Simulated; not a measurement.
# Sc3Al3N (slab): what the fields show

Input

```
crystal:
  lattice:
    - [3.379099415, 0.0, 0.0]
    - [0.0, 3.379099415, 0.0]
    - [0.0, 0.0, 27.4477485376]
  atoms:
    - { symbol: Sc, position: [0.5, 0.5, 0.3096793162] }
    - { symbol: Al, position: [0.0, 0.0, 0.3712344455] }
    - { symbol: Sc, position: [0.5, 0.5, 0.4327895747] }
    - { symbol: Al, position: [0.0, 0.0, 0.4946764852] }
    - { symbol: Sc, position: [0.5, 0.5, 0.5569499502] }
    - { symbol: Al, position: [0.0, 0.0, 0.6133352607] }
    - { symbol: "N", position: [0.0, 0.5, 0.6468534925] }
basis:
  ecutwfc: 420
kpoints:
  mp_grid: { grid: [9, 9, 1] }
hamiltonian:
  xc: pbe
scf:
  occupations: { method: gaussian, width: 0.1 }
output:
  forces: true
  eigenvalues: true
  write_density: true
  write_potential: true
  elf: true
  volumetric_format: npy
relax:
  adjacent_minimum: "off"
  f_tol: 0.03
  max_steps: 70
  constraints: [{ sites: [0, 1, 2] }]
efield:
  axis: 3
  dipole_correction: true
  ramp_width: 0.04
```

Command:

```sh
dft run input.yaml --threads 2 --pin off --max-ram 5120MiB --backend cpu --events-out ev --progress --plain --runs-dir out
```

The fields are those of the run's last geometry, not of the input's.

Relaxed with some atoms or directions held in place (force components of up to 0.3 eV/Å remain); computed without spin polarisation.

Level of theory: DFT PBE, scalar-relativistic, plane waves, PAW.

In a PAW calculation such maps are meaningful between the atoms, not at the nuclei.

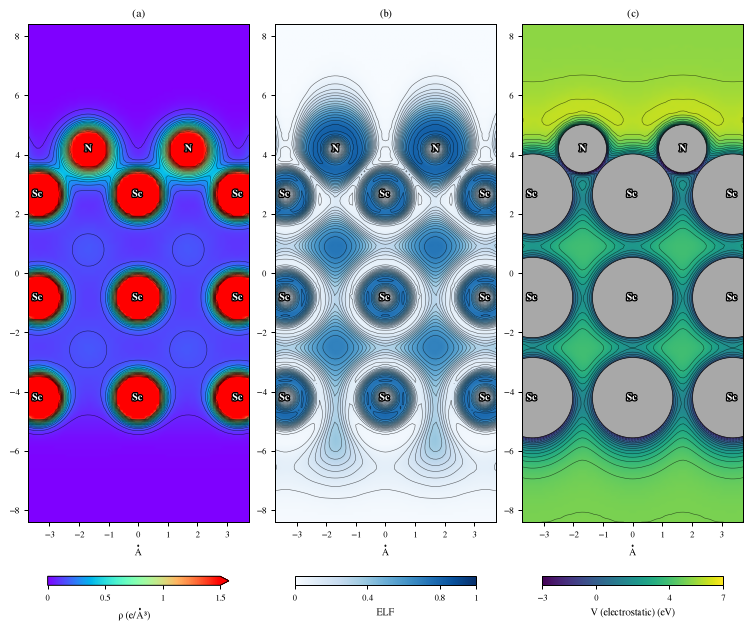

Figure 1. (a) valence pseudo-density; (b) electron localisation function; (c) electrostatic potential energy of an electron on the (010) plane of the calculation cell, a cut from vacuum to vacuum. Grey discs cover the atomic cores in the potential map.

**What do the fields say about this system?**

- The section cuts through Sc and N sites.
- Sc–N (2.28 Å): the density is about 0.4 e/Å³ at the midpoint; the ELF peaks at about 0.80 in the valence shell of N, 0.7 Å from its nucleus, and is about 0.20 at the midpoint: no shared electron pair shows on this line.
- The density dies away to nearly zero in the vacuum.
- The features right at Sc lie inside the PAW spheres, where the map follows smoothed inner orbitals and isn't to be read closely.

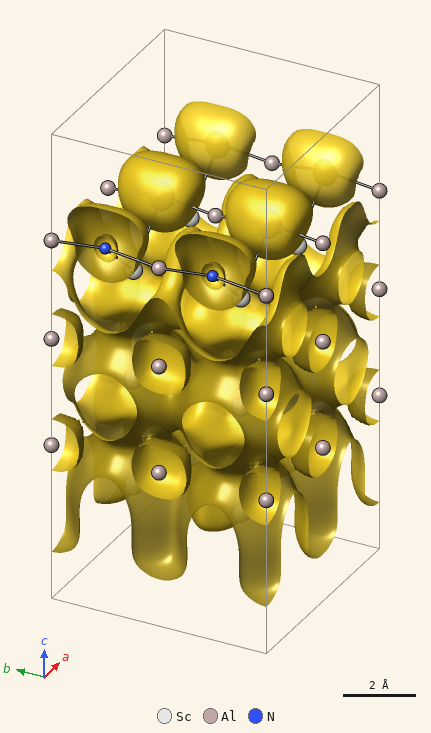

Figure 2. Isosurface of the electron localisation function at 0.6 (yellow), seen at an oblique angle. Core shells and regions of very low density are left out. Sticks mark near contacts.

**Identify the bonds, lone pairs and shells in this picture.**

The ELF exceeds this value in one region on N in which the atom's valence shell and bonds are merged and sheets that run through the cell in two directions, counted in one cell of 7 atoms. Counts are for one cell; the picture repeats the cell along the surface. Along the contacts the grid gives the following. Al–N (1.70 Å): the ELF peaks at about 0.85 in the valence shell of N, 0.8 Å from its nucleus, and is about 0.85 at the midpoint.

**Does the calculation give a band gap?**

It is gapless in this calculation (a metal or semimetal).

The PBE relaxation behind this (7 atoms in its input) took 3.4 min of wall time on 2 threads of Intel Xeon at 2.5 GHz (Skylake/Cascade Lake), with a peak memory of 0.64 GiB. The host was shared, and the program was a development build.
